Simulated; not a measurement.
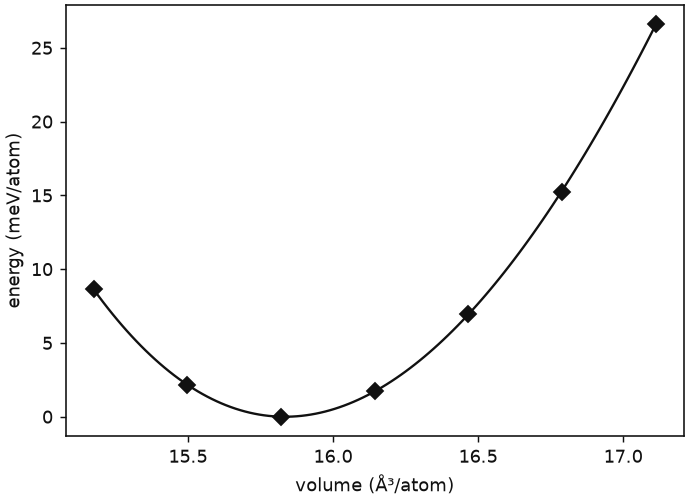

The plot gives the computed energy against volume.

Calculation: all-electron LAPW DFT, no spin polarisation; energies at scaled volumes of the given cell, shape and fractions fixed, counted from the fit's minimum, third-order Birch-Murnaghan fit. Level: PBEsol.

**For which of these solids was it computed?**
A. P, R-3m (No. 166)
B. Cd, P6_3/mmc (No. 194)
C. Pb, Im-3m (No. 229)
D. C, P6_3/mmc (No. 194)

A, P: energy from 0.00 meV/atom to 26.58 meV/atom, V0 15.83 Å³/atom, B0 93.9 GPa. The others give: Pb, energy from 0.11 meV/atom to 42.77 meV/atom, V0 29.65 Å³/atom, B0 48.9 GPa; C, energy from 0.44 meV/atom to 33.02 meV/atom, V0 5.63 Å³/atom, B0 451 GPa; Cd, energy from 0.30 meV/atom to 27.60 meV/atom, V0 20.93 Å³/atom, B0 57.9 GPa.

For C, limits of the calculation: the atomic fractions, and in a volume scan the shape, are frozen while scaling, which makes layered, chain and framework solids too stiff.

For Cd, limits of the calculation: the atomic fractions, and in a volume scan the shape, are frozen while scaling, which makes layered, chain and framework solids too stiff.

For P, limits of the calculation: the atomic fractions, and in a volume scan the shape, are frozen while scaling, which makes layered, chain and framework solids too stiff.

For Pb, limits of the calculation: spin-orbit coupling left out, heavy elements.

Timing: 4 timed runs behind this (PBEsol equation of state) needed 22 to 46 s of wall time each, on 1 to 2 threads of various Arm Neoverse and Intel Xeon processors. The hosts were shared, and the program was a development build.
